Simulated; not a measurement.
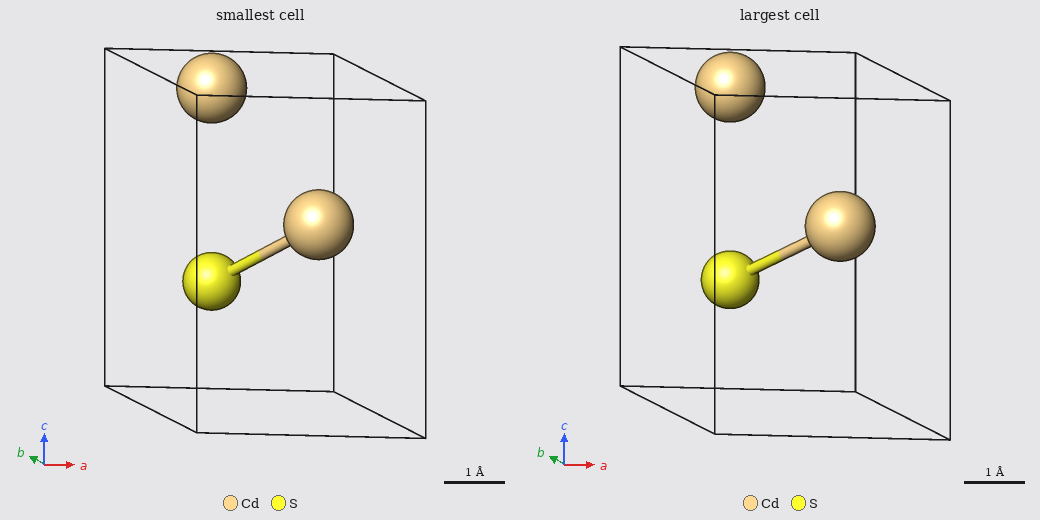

Cd₂S, space group P3m1 (No. 156), relaxed (cell and atoms, zero pressure) with four choices of dispersion term on top of PBE; the smallest and the largest of the relaxed conventional cells are drawn to one scale (sticks follow a distance rule). The start was a structure listed in the Materials Project. It needn't be the stable form of this composition.

Alike in all runs: unnamed code; functional PBE; potentials built-in PAW; cutoff 420 eV; k mesh 8 × 8 × 5 on the run's cell of 3 atoms; occupations fermi-dirac, width 0.05 eV; no spin polarisation; no spin-orbit coupling.

| level | volume (Å³/atom) | a (Å) | c (Å) | gap (eV) |
| --- | --- | --- | --- | --- |
| D3(BJ)-ATM | 24.93 | 3.861 | 5.791 | 0.19 |
| D3(BJ) | 24.76 | 3.849 | 5.788 | 0.19 |
| D4 | 24.83 | 3.854 | 5.791 | 0.19 |
| none | ? | ? | ? | ? |

Fill in the row of none.

Answer. Volume 26.32 Å³/atom; a 3.960 Å; c 5.814 Å; gap 0.23 eV. That is the largest volume of all.

Order the levels by the relaxed volume, smallest first.

Answer. D3(BJ) (24.76 Å³/atom), D4 (24.83 Å³/atom), D3(BJ)-ATM (24.93 Å³/atom), none (26.32 Å³/atom). Rows within a few tenths of a per cent can't be told apart.

Gaps are the least found among the computed k-points; where the band edges lie elsewhere, the true gap is smaller, at times by an eV.

Caveat: the plane-wave basis is chosen anew once the cell has moved, so the energies of steps on either side of that aren't comparable; semilocal functionals give gaps below the measured ones; gaps of a few tenths of an eV or less are fragile: at this level of theory the bands may already be inverted off the mesh, while measured gaps, where the compound is known, are often wider than semilocal functionals give.

Timing: 4 timed runs behind this (inputs of 3 atoms) took 16 to 21 s of wall time each, on 2 threads of Arm Neoverse V1. Of these: PBE cell relaxation, 16 s; PBE+D3(BJ) cell relaxation, 20 s; PBE+D4 cell relaxation, 21 s. Launch command: `dft run input.yaml --threads 2 --pin off --max-ram 5632MiB --backend cpu --events-out ev --progress --plain --runs-dir out`. The times give a sense of scale, and aren't a controlled comparison. The hosts were shared with other jobs. The program was a development build.
